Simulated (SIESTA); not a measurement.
## Energy of LiCl along an even scaling of the cell

System: LiCl (Fm-3m, 2 atoms in the cell).
Method: Kohn-Sham DFT of a periodic cell, PBE, PseudoDojo 0.4 standard, converted to PSML, no spin polarisation (SIESTA 5.4.2).

The 7 runs differ only in the geometry, by an even scaling of the cell at fixed fractional positions. The structure derives from an entry of the Crystallography Open Database.

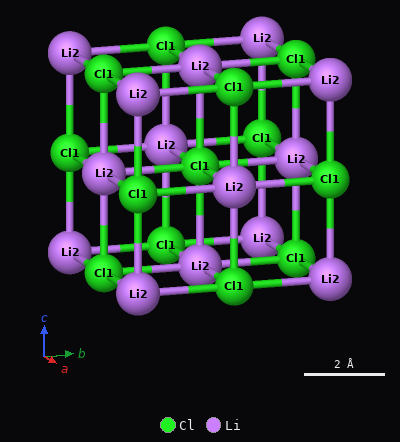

Figure 1. The structure of run 4 (ball-and-stick view of the cell 4 times as large as that of the calculation, set on its symmetry axes, seen slightly off an axis; atoms are numbered from 1 in the order of the input). An atom can appear more than once, as a periodic image.

**Input of run 4**
```
SystemName                      LiCl
SystemLabel                     LiCl
NumberOfSpecies                 2
NumberOfAtoms                   2
%block ChemicalSpeciesLabel
  1  17 Cl
  2   3 Li
%endblock ChemicalSpeciesLabel

LatticeConstant                 1.0 Ang
%block LatticeVectors
     0.0000000000     2.5647700000     2.5647700000
     2.5647700000     0.0000000000     2.5647700000
     2.5647700000     2.5647700000     0.0000000000
%endblock LatticeVectors
AtomicCoordinatesFormat         Ang
%block AtomicCoordinatesAndAtomicSpecies
     2.5647700000     2.5647700000     2.5647700000  1
     0.0000000000     0.0000000000     0.0000000000  2
%endblock AtomicCoordinatesAndAtomicSpecies

%block kgrid.MonkhorstPack
    9   0   0  0.0
    0   9   0  0.0
    0   0   9  0.0
%endblock kgrid.MonkhorstPack
XC.Functional                   GGA
XC.Authors                      PBE
PAO.BasisSize                   DZP
PAO.EnergyShift                 0.003 Ry
Mesh.Cutoff                     800 Ry
OccupationFunction              FD
ElectronicTemperature           0.05 eV
MaxSCFIterations                120
SCF.MustConverge                false
SCF.Mixer.Method                Pulay
SCF.Mixer.Weight                0.25
SCF.Mixer.History               8
SCF.DM.Tolerance                5.0e-05
SCF.H.Tolerance                 1.0e-03 eV
WriteForces                     true
Charge.Mulliken                 end
%block PAO.PolarizationScheme
  Li non-perturbative
%endblock PAO.PolarizationScheme
%block PAO.Basis
  Li 3
  n=1 0 2
    2.782 0.000
  n=2 0 2
    9.500 0.000
  n=2 1 1
    9.500
%endblock PAO.Basis
```

Command:
```bash
siesta LiCl.fdf > LiCl.out 2>&1
```

Lattice vectors (Å) and fractional positions of run 4:
```
   0.000000    2.564770    2.564770
   2.564770    0.000000    2.564770
   2.564770    2.564770    0.000000
Cl  0.500000  0.500000  0.500000
Li  0.000000  0.000000  0.000000
```

Run 2 differs from it as follows:
```diff
-     0.0000000000     2.5647700000     2.5647700000
-     2.5647700000     0.0000000000     2.5647700000
-     2.5647700000     2.5647700000     0.0000000000
+     0.0000000000     2.5301066968     2.5301066968
+     2.5301066968     0.0000000000     2.5301066968
+     2.5301066968     2.5301066968     0.0000000000
-     2.5647700000     2.5647700000     2.5647700000  1
+     2.5301066968     2.5301066968     2.5301066968  1
```

**Results, with one run withheld**

```csv
run,volume per atom (Å³),"free energy per atom, from the lowest run given (meV)",pressure (GPa),gap on the mesh (eV)
1,15.859,12.30,3.10,6.96
2,16.196,?,?,?
3,16.534,3.11,1.43,6.68
4,16.871,0.82,0.75,6.54
5,17.209,0.00,0.04,6.42
6,17.546,0.57,−0.55,6.30
7,17.883,2.23,−1.02,6.19
```

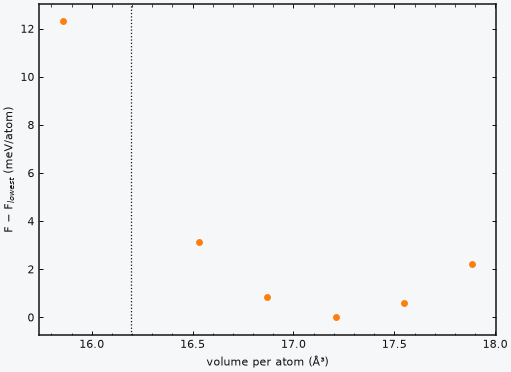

Figure 2. Free energy per atom of the runs given; the dotted line marks run 2.

Estimate the energy of run 2 from the others.

A cubic polynomial in V^(−2/3) (the Birch–Murnaghan form), fitted to the 6 runs given, misses them by at most 0.04 meV per atom. With x = V^(−2/3) − 0.15148 Å⁻², it reads F = 0.48928 + 565.11 x + 1.6812e+05 x² − 6.3184e+05 x³ (meV per atom). At run 2 it gives 6.87 meV per atom, and the run itself gives 6.77. The slope of the fit gives a pressure −dF/dV of 2.18 GPa there, and the run prints 2.17 GPa. The fit has its minimum at 17.245 Å³ per atom, where V d²F/dV² gives 31.7 GPa: the bulk modulus at this level, since symmetry fixes the shape and the positions. The gap on the mesh goes, without turning, from 6.96 eV in run 1 to 6.19 eV in run 7; run 2 has 6.82 eV. These are gaps of this functional on this mesh, which can miss the band edges; they aren't the measured gap.

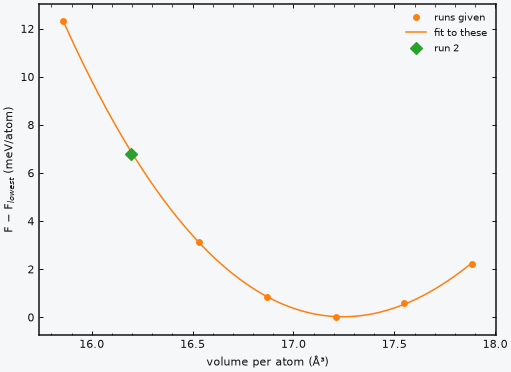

Figure 3. The fit and the withheld run.

**Some lines of the output (run 2)**
```
[...]
outcell: Cell volume (Ang**3)        :     32.3927
stepf: Fermi-Dirac step function
siesta: Etot    =      -645.694603
siesta: FreeEng =      -645.694603
        iscf     Eharris(eV)        E_KS(eV)     FreeEng(eV)     dDmax    Ef(eV) dHmax(eV)
siesta: E_KS(eV) =             -645.7054
siesta: E_KS - E_eggbox =      -645.7054
siesta: Etot    =      -645.705424
siesta: FreeEng =      -645.705424
siesta:         Fermi =      -6.650428
siesta: Cell volume =         32.392652 Ang**3
    Orbital volume contribution        =           2.064977 eV
```

Notes: Points of doubt noted for this run: mulliken charges mean little with such far-reaching orbitals. With a small basis of atomic orbitals these values can differ much from converged plane-wave results.

Run times: 7 timed runs behind this (PBE single point; inputs of 2 atoms) needed 18 to 21 s of wall time each (median 20 s), on one thread of Intel Xeon 6975P-C (Granite Rapids). Launch command of the longest: `siesta < LiCl.fdf > LiCl.out 2>&1`. The hosts were shared with other jobs, which can slow a run.
